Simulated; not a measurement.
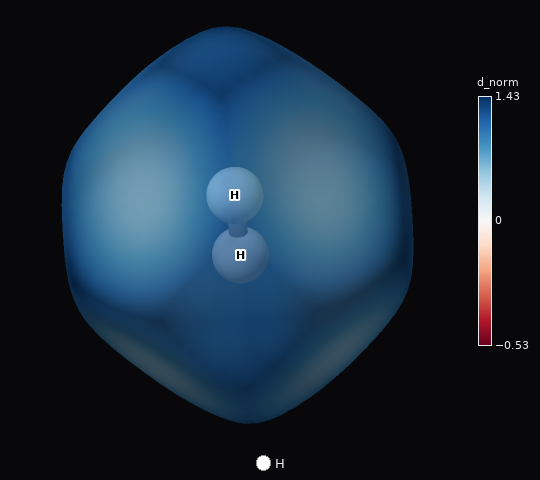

Hirshfeld surface computed for the H$_{2}$ molecule in H (I4/mmm), coloured by d_norm.

The surface is where the fragment's share of the procrystal density (the sum of the densities of spherically averaged neutral Hartree-Fock atoms) equals one half. d_i and d_e are the distances from the surface to the nearest nucleus inside and outside; d_norm adds both, each measured against its van der Waals radius (Alvarez: H 1.20 Å), so red marks contacts shorter than the sum of radii, white equal and blue longer. X–H bonds are as in the structure, not normalised.

The cell is taken from coordinates from a relaxation with DFT PBE, scalar-relativistic, plane waves, PAW.

```
H
1.0
     3.70979    0.00000    0.00000
     0.00000    3.70979    0.00000
     0.00000    0.00000    4.57118
H
4
Direct
  0.00000 0.00000 0.91789
  0.00000 0.00000 0.08211
  0.50000 0.50000 0.41789
  0.50000 0.50000 0.58211
```

> Which contact with the surroundings is the closest relative to the atoms' sizes?

H···H at 3.04 Å, 127 % of the sum of the van der Waals radii.

> How is the surface shared among contacts (both directions of a pair summed)?

H···H 100 %.

> Give the size and shape of the surface.

It encloses about 28.9 Å³, has an area of about 47 Å² and a globularity of 0.97 (1 for a sphere).

Run time: a run of the PBE cell relaxation behind this (2 atoms in its input) needed 0.56 s on 4 threads of Intel Xeon Platinum 8488C (Sapphire Rapids), with a peak memory of 0.33 GiB. Command: `dft run input.yaml --threads 4 --pin off --max-ram 9216MiB --backend cpu --events-out ev --progress --plain --runs-dir out`. The host was shared with other jobs. The program was a development build.
